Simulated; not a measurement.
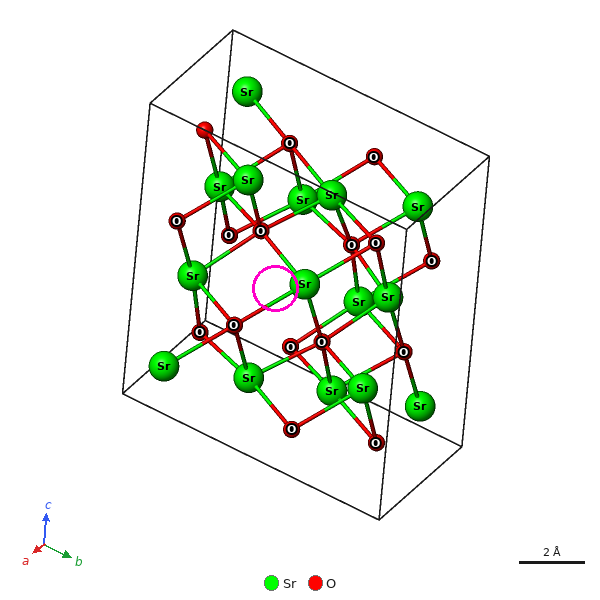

Drawn in the ball-and-stick manner and seen slightly off an axis. The edges of the supercell are marked. The host is SrO, in a cell of 32 sites, and the cell carries a charge of -2. A ring marks the defect's site.

How does this supercell depart from the perfect host?

Answer. A strontium vacancy. Around the empty site lie six O at about 2.8 Å.

Calculation details: DFT PBE, scalar-relativistic, plane waves, PAW; cutoff 420 eV, Brillouin-zone sampling on a 2×2×2 mesh, Gaussian smearing of 0.01 eV, collinear spins.

Is a magnetic moment found?

Answer. No net moment in this solution.

The atoms were relaxed in the host's cell with DFT PBE, scalar-relativistic, plane waves, PAW.

The PBE relaxation behind this (31 atoms in its input) needed 49 s (wall time) on 4 threads of Arm Neoverse V2, with a peak memory of 1.8 GiB. The machine was shared, and the program was a development build.
